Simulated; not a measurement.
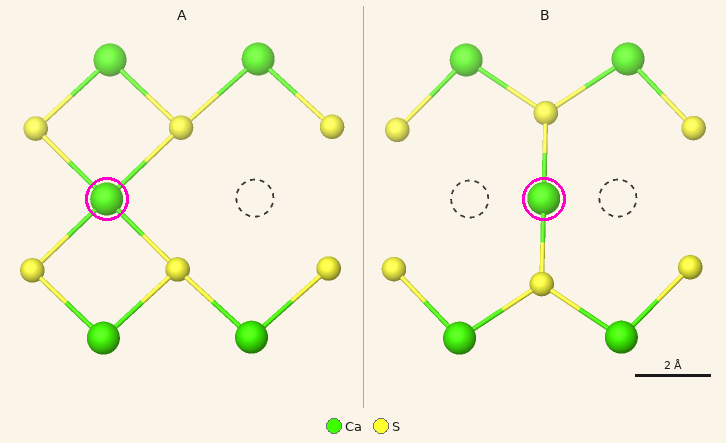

A vacancy jump of calcium in CaS (Fm-3m phase), in a cell of charge −2 (on a uniform background) with 15 atoms, whose images lie 8.0 Å apart. One frame is the relaxed vacancy; in the other the neighbouring Ca atom (ringed) was set half-way along its jump of 3.98 Å and all atoms were relaxed in the symmetry of that start. Dashed circles mark empty sites. Style: ball-and-stick. Shown: the slice 3.8 Å thick through the jump, out to 5.2 Å from its middle, across the jump.

Theory: DFT PBEsol, scalar-relativistic, plane waves, PAW. Set-up: plane-wave cutoff 420 eV; k-point mesh 4 × 4 × 4; occupations gaussian; smearing width 0.05 eV; no spin polarisation; atoms relaxed in a fixed cell; force threshold 0.02 eV/Å.

Question: What does the half-way point cost?

Answer: Frame B is the half-way start after relaxation. It lies 2.10 eV above the relaxed vacancy. The atom stays half-way, on the straight line. The symmetry of the start was kept and can hold it there, so for a path with one hump at the middle this is the barrier or an upper bound to it. There it has 2 S as nearest neighbours, the closest at 2.45 Å. The gap on the mesh is 2.02 eV with the relaxed vacancy and 1.96 eV half-way.

Limits of the set-up: the periodic images lie only 8.0 Å apart, so the values are limited by the cell's size; the cell is charged, on a uniform background, and energies carry no finite-size correction.

Of two of the runs behind this (PBEsol relaxation; inputs of 15 atoms), the shorter needed 20 s of wall time and the longer 54 s, on 4 threads of Arm Neoverse V1. Launch command: `dft run input.yaml --threads 4 --pin off --max-ram 9216MiB --backend cpu --events-out ev --progress --plain --runs-dir out`. The hosts were shared, so the times are rough. The program was a development build.
